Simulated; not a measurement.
## Band-structure calculation of Fe

System: Fe (Fm-3m, 1 atom in the cell).
Method: DFT, LDA, PAW with the program's default frozen-core files, scalar-relativistic, spin-polarised.

The structure derives from a Materials Project entry. It belongs to a series of runs on one base structure; here: functional lda, PAW files. Figures and captions count atoms from 1; the log counts them from 0 in places.

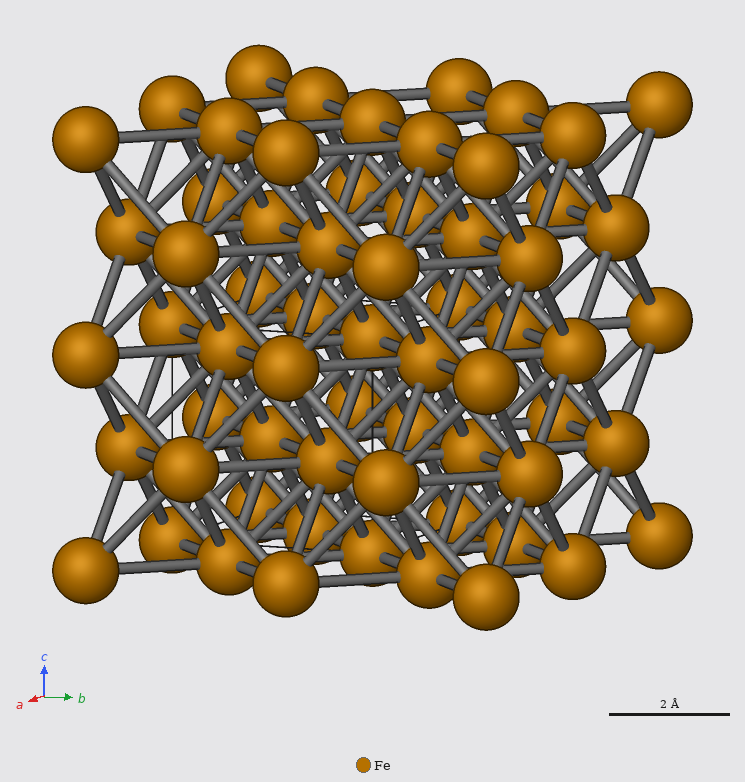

Figure 1. The input geometry (ball-and-stick view of the cell 4 times as large as that of the calculation, set on its symmetry axes, repeated 2 × 2 × 2, seen slightly off an axis). Near neighbours in the crystal (not all of them lie inside the picture): Fe has 12 Fe at 2.58 Å.

### Summary

| quantity | value |
| --- | --- |
| outcome | converged |
| space group (tolerance 0.01 Å) | Fm-3m (225) |
| electrons treated | 16 |
| free energy | −4419.6237 eV |
| Fermi energy | 16.706 eV |
| net moment of the cell | 2.50 μB |
| integrated absolute moment | 2.56 μB |
| pressure | −19.67 GPa |
| field gradient V_zz (10²¹ V/m²) | zero at all sites |
| electronic character | metal |
| largest force (length of the vector) | under 0.001 eV/Å |
| hardware | 1 thread of an x86-64 CPU, shared host |
| wall time | 4.4 s |
| peak memory | 0.38 GiB |

### Remarks

The cell is under a tension of 19.7 GPa at this level, so it is not at its volume of zero pressure.

### Input file
```yaml
crystal:
  lattice:
    - [0.0, 1.8277755852, 1.8277755852]
    - [1.8277755852, 0.0, 1.8277755852]
    - [1.8277755852, 1.8277755852, 0.0]
  atoms:
    - { symbol: Fe, position: [0.0, 0.0, 0.0], spin: 3.0 }
magnetization:
  spin_polarized: true
kpoints:
  mp_grid: { grid: [17, 17, 17] }
  band_path:
    path:
      - [0.0, 0.0, 0.0]
      - [0.5, 0.0, 0.5]
      - [0.625, 0.25, 0.625]
      - [0.375, 0.375, 0.75]
      - [0.0, 0.0, 0.0]
      - [0.5, 0.5, 0.5]
      - [0.5, 0.25, 0.75]
      - [0.5, 0.0, 0.5]
    npoints: 5
scf:
  occupations: { method: fermi_dirac, width: 0.03 }
hamiltonian:
  xc: lda
  pseudopotentials: { kind: paw }
output:
  forces: true
  stress: true
  eigenvalues: true
  efg: { contact_densities: true }
```

Run as:
```bash
dft run input.yaml --threads 1 --pin off --max-ram 3072MiB --backend cpu --events-out ev --progress --plain --runs-dir out
```

### The program's output
```
Engine: dft, x86_64-unknown-linux-gnu
Pseudopotentials: kind: paw
Pseudopotential: Fe, paw, valence charge 16, recommended cutoff 420 eV (normal), Fe.paw
Functional definition: SPW92
  exchange = slater_x
  correlation = pw_c
Crystal: 1 atoms, lattice volume = 12.212 Å³
Basis set: ecut = 420 eV, 259 PW (Γ)
Bands: 14, of which v1, the nominal top of the filled ones, is band 8 counted from 1 (7 counted from 0)
Symmetry: 48 space group operations
Space group: Fm-3m (ITA 225), of the structure as read, at distance tolerance 2.3e-5 Å
Magnetic group: BNS 225.116 (UNI 1618), of the structure as read, at distance tolerance 2.3e-5 Å
k-points: 165 of 4913
Non-local potential: Fe, projectors of the file, l = 0: 3, l = 1: 2, l = 2: 3, l = 3: 1
PAW form: soft (Blöchl's): semilocal exchange-correlation on the pseudo side does not see the compensation charge
PAW frozen core: Fe, regenerated for the run's functional, and the local potential with it (the file was generated under x = pbe(κ = 0.804, μ = 0.2195149727645171), c = pbe(β = 0.06672455060314922))
PAW one-centre angular grid: Fe, 590 points (default); XC on 64 Gauss nodes
Initial density: superposition of atomic densities (chi_scale 0.1, normalization cell)
Starting moments: Σ|m| = 3 μB on 1 of 1 site
Initial wavefunctions: pseudopotential atomic-orbital guess
Functional: x = slater, c = lda
SCF iter   1: F=—  HF=-4420.529772 eV  |F-HF|=—  |Δ(HF+E_count)|=         —  Δρ=2.71e-1 (↑2.71e-1 ↓1.20e-1)  dr2=2.26e0  dr2_m=4.10e0  M=1.123 μB ∫|m|=1.130 μB  β_m=0.30  ethr=3.10e-3  ⟨swp⟩=5.0  Hψ=22051  notcnv=0
Mixer restart at iter 1: flushing history
preconditioner: auto → none  [metal: Δε(μ)=0.005 eV  Ē_g=13.454 eV  σ=0.030 eV  W_gap=0.04  n_scr=0 (ndim 8)  ℏωp=30.1 eV  f_vac=0.000  D(μ)=1.23/eV (n_scr^D=14)]
SCF iter   2: F=—  HF=-4419.133923 eV  |F-HF|=—  |Δ(HF+E_count)|=    1.40e0  Δρ=9.87e-2 (↑9.87e-2 ↓3.85e-2)  dr2=3.02e-1  dr2_m=5.08e-1  M=2.677 μB ∫|m|=2.714 μB  β_m=0.26  ethr=3.10e-3  ⟨swp⟩=3.6  Hψ=11944  notcnv=0  defer=276
SCF iter   3: F=—  HF=-4419.249482 eV  |F-HF|=—  |Δ(HF+E_count)|=   1.16e-1  Δρ=5.21e-2 (↑5.21e-2 ↓3.92e-2)  dr2=1.97e-2  dr2_m=2.28e-1  M=2.631 μB ∫|m|=2.669 μB  β_m=0.53  ethr=1.88e-3  ⟨swp⟩=2.5  Hψ=8235  notcnv=0  defer=318
SCF iter   4: F=—  HF=-4419.490940 eV  |F-HF|=—  |Δ(HF+E_count)|=   2.41e-1  Δρ=4.88e-2 (↑4.88e-2 ↓1.23e-2)  dr2=1.21e-1  dr2_m=1.00e-1  M=2.618 μB ∫|m|=2.666 μB  β_m=0.52  ethr=1.23e-4  ⟨swp⟩=2.8  Hψ=7802  notcnv=0  defer=312
SCF iter   5: F=—  HF=-4419.597650 eV  |F-HF|=—  |Δ(HF+E_count)|=   1.07e-1  Δρ=8.51e-3 (↑8.51e-3 ↓2.20e-3)  dr2=9.55e-3  dr2_m=1.65e-3  M=2.524 μB ∫|m|=2.580 μB  β_m=0.76  ethr=1.23e-4  ⟨swp⟩=3.0  Hψ=10468  notcnv=0  defer=313
SCF iter   6: F=—  HF=-4419.623499 eV  |F-HF|=—  |Δ(HF+E_count)|=   2.58e-2  Δρ=1.26e-3 (↑1.14e-3 ↓1.26e-3)  dr2=4.88e-4  dr2_m=4.57e-6  M=2.503 μB ∫|m|=2.565 μB  β_m=0.75  ethr=5.97e-5  ⟨swp⟩=2.1  Hψ=8432  notcnv=0  defer=323
SCF iter   7: F=—  HF=-4419.623700 eV  |F-HF|=—  |Δ(HF+E_count)|=   2.01e-4  Δρ=6.14e-4 (↑4.82e-4 ↓6.14e-4)  dr2=3.25e-6  dr2_m=3.31e-5  M=2.501 μB ∫|m|=2.562 μB  β_m=0.88  ethr=3.05e-6  ⟨swp⟩=2.4  Hψ=7645  notcnv=0  defer=323
SCF iter   8: F=—  HF=-4419.623707 eV  |F-HF|=—  |Δ(HF+E_count)|=   7.14e-6  Δρ=4.28e-4 (↑4.28e-4 ↓3.83e-4)  dr2=1.70e-7  dr2_m=1.84e-5  M=2.501 μB ∫|m|=2.562 μB  β_m=0.80  ethr=2.03e-8  ⟨swp⟩=2.1  Hψ=6906  notcnv=0  defer=323
SCF iter   9: F=—  HF=-4419.623706 eV  |F-HF|=—  |Δ(HF+E_count)|=   7.01e-7  Δρ=3.56e-4 (↑3.56e-4 ↓2.92e-4)  dr2=3.57e-7  dr2_m=1.17e-5  M=2.501 μB ∫|m|=2.562 μB  β_m=0.90  ethr=1.06e-9  ⟨swp⟩=1.6  Hψ=5529  notcnv=0  defer=323
SCF iter  10: F=—  HF=-4419.623705 eV  |F-HF|=—  |Δ(HF+E_count)|=   1.53e-6  Δρ=1.31e-5 (↑1.31e-5 ↓9.49e-6)  dr2=3.94e-8  dr2_m=1.85e-9  M=2.501 μB ∫|m|=2.562 μB  β_m=0.95  ethr=1.06e-9  ⟨swp⟩=2.1  Hψ=6406  notcnv=0  defer=323
SCF iter  11: F=-4419.623705 eV  HF=-4419.623705 eV  |F-HF|=6.89e-9  |Δ(HF+E_count)|=   1.18e-8  Δρ=5.55e-6 (↑3.98e-6 ↓5.55e-6)  dr2=8.10e-9  dr2_m=7.26e-11  M=2.501 μB ∫|m|=2.562 μB  ethr=2.46e-10  ⟨swp⟩=4.9  Hψ=17071  notcnv=0
SCF 1 converged in 11 iterations: F = -4419.623705 eV  dr2 = 8.10e-9
  greatest PAW one-centre occupation: 1.003 electrons in one spin orbital (limit 2), on the Fe atom at site 0 (counted from 0), in its partial waves of l = 1
```

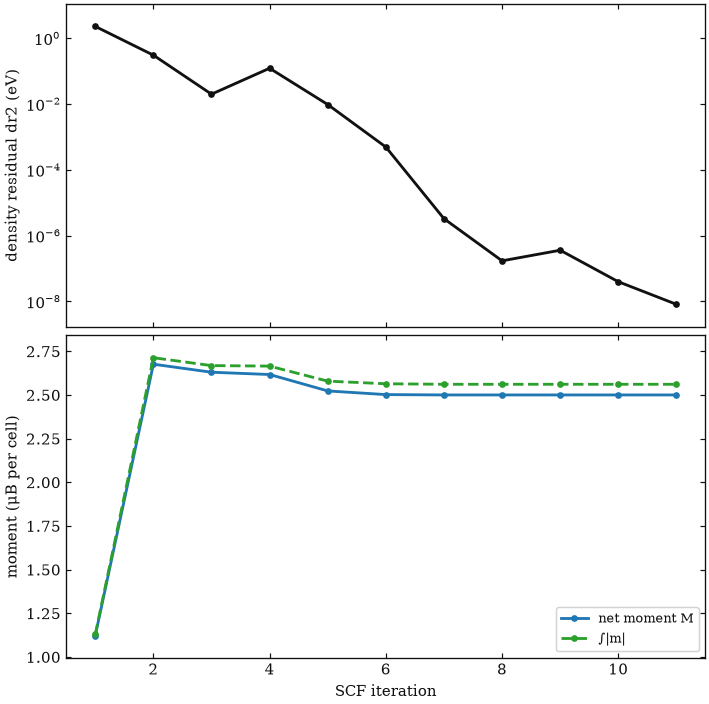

Figure 2. Convergence of the self-consistent field: density residual dr2 and magnetic moment against the SCF iteration. The residual falls unevenly and jumps up by a factor of two or more 2 times on the way down. The net moment goes from 1.1 to 2.5 μB per cell.

```
NSCF: frozen V_eff on 36 k-points
SCF converged after 11 iterations
Magnetization: 2.5010 μB (9.2505 up, 6.7495 down)
Absolute magnetization: 2.5618 μB (∫|ρ↑−ρ↓|, with the PAW one-centre terms)
Spin contamination: 0.0310 ħ² per cell (⟨S²⟩ above its minimum at these occupations)
Per-site moments (μB) at R_I (Å): [(2.5167984638759267, 1.0662568213952575)]
Free energy (F): -4419.623705 eV
Harris-Foulkes:  -4419.623705 eV  (|F-HF|=6.89e-9)
Internal energy: -4419.620063 eV  (E = F + TS)
E sigma→0 (E₀):  -4419.621884 eV
Entropy (-TS):   -0.003642 eV (-3.642 meV/atom)
Fermi energy:    16.705859 eV
--- Per-component energies (eV) ---
  E_band       = -236.203636
  E_kinetic    = 348.727552
  E_local      = -2158.407282  (includes V_loc(G=0)·N_el)
  E_nonlocal   = 224.346234
  E_hartree    = 899.645198
  E_xc         = -116.183091
  E_vxc        = -150.351298  (∫ρ·V_xc dr)
  E_paw        = -1306.431268  (= ΣΔE_a)
  E_vpaw       = -299.815464  (= ΣTr[D̂ρ^β])
  E_aug_tail   = 0.000776  (compensation charges beyond the density's cutoff)
  E_ewald      = -2311.719718
  E_core_change = 0.401536  (= ΣΔE_core)
  E_smearing   = -0.003642  (= −TS)
  E_closure    = 0.000000  (closes the sum)
  Σ components = -4419.623705   (vs F -4419.623705, Δ=0.00e0)
--- Forces (eV/Å), atoms counted from 1 ---
  atom   1  Fe     0.00000000     0.00000000     0.00000000
  max |Σ_I F_I| component: 7.19e-33 eV/Å
--- Stress (GPa, compression-positive) ---
      -19.671873       0.000000       0.000000
        0.000000     -19.671873       0.000000
       -0.000000       0.000000     -19.671873
  P = ⅓ Tr σ = -19.6719 GPa (-196.719 kbar)
--- PAW observables at the nuclei: V_zz in 10²¹ V/m², potentials from the cell's mean, atoms counted from 1 ---
  atom   1  Fe V_zz =    +0.000000   η = 0.0000   by run symmetry: forbidden
            electrostatic potential = -3211.165620 V   contact ρ = 100003.359012 e/Å³   contact ρ_s (e/Å³): all electrons -4.558688, valence +1.791594
--- Band table (eV; the first three rows and the last of 330) ---
  k-point 0 ↑: bands = ["-70.6632", "-36.8944", "-36.8944", "-36.8944", "8.3246", "14.4264", "14.4264", "14.4264", "15.4646", "15.4646", "37.7479", "41.8703", "41.8703", "41.8703"]
  k-point 1 ↑: bands = ["-70.6613", "-36.9056", "-36.8960", "-36.8960", "8.4535", "14.3876", "14.4593", "14.4593", "15.4503", "15.4503", "37.5117", "40.3995", "41.6604", "41.6604"]
  k-point 2 ↑: bands = ["-70.6560", "-36.9376", "-36.9004", "-36.9004", "8.8322", "14.2848", "14.5413", "14.5413", "15.4243", "15.4243", "36.1341", "39.0497", "41.2273", "41.2273"]
  k-point 164 ↓: bands = ["-67.7611", "-34.3915", "-34.3689", "-34.2747", "14.5902", "15.4084", "15.6635", "17.8712", "19.0953", "24.5439", "25.7885", "27.9167", "28.5261", "44.2793"]
```

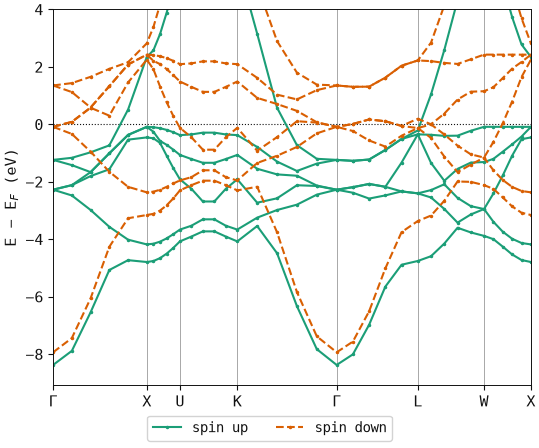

Figure 3. Band structure along Γ–X–U–K–Γ–L–W–X, with energies from the Fermi level. Bands cross the Fermi level: a metal at this level of theory.

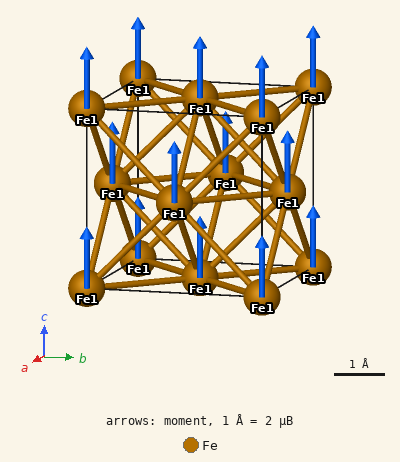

Figure 4. Magnetic moments of the sites as blue arrows (ball-and-stick view of the cell 4 times as large as that of the calculation, set on its symmetry axes, seen slightly off an axis; atoms are numbered from 1 in the order of the input); small moments hardly show. The run is collinear, so the axis drawn is arbitrary. Site moments: Fe1 (2.52 μB). They are counted near the atoms and needn't add up to the moment of the cell.
